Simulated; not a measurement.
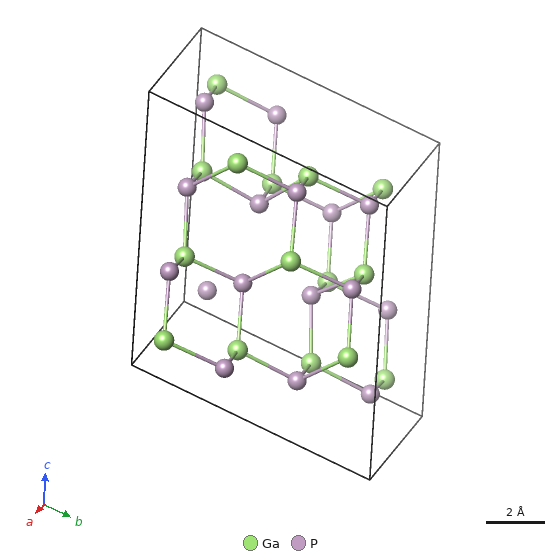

A ball-and-stick rendering, viewed from a general direction. The supercell is drawn as a box. The host is GaP, in a cell of 32 sites, and the cell carries a charge of -2.

Question: What kind of defect was put in?

Answer: A gallium vacancy. Around the empty site lie four P at about 2.2 Å.

The numbers come from DFT PBE, scalar-relativistic, plane waves, PAW, using E_cut = 420 eV, k-grid 1×1×1, Gaussian smearing of 0.01 eV, collinear spins.

Question: Does the defect leave unpaired spin?

Answer: Yes, a net moment of 1.0 μB per cell in this solution, though bands are partly filled on the k-mesh, so it needn't be a moment of the defect.

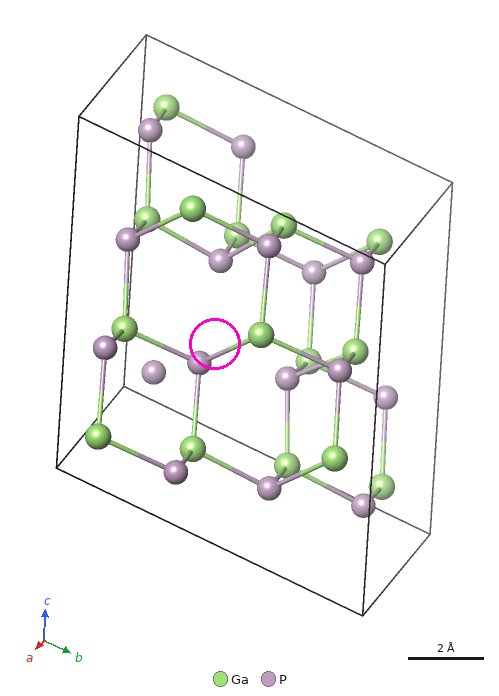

The same cell with a ring at the defect's site.

The atoms were relaxed in the host's cell with the program, DFT PBE, scalar-relativistic, plane waves, PAW.

The PBE relaxation behind this (31 atoms in its input) took 20 s of wall time on 4 threads of virtual AMD Turin (Zen 5), with a peak memory of 1 GiB. The machine was shared, and the program was a development build.
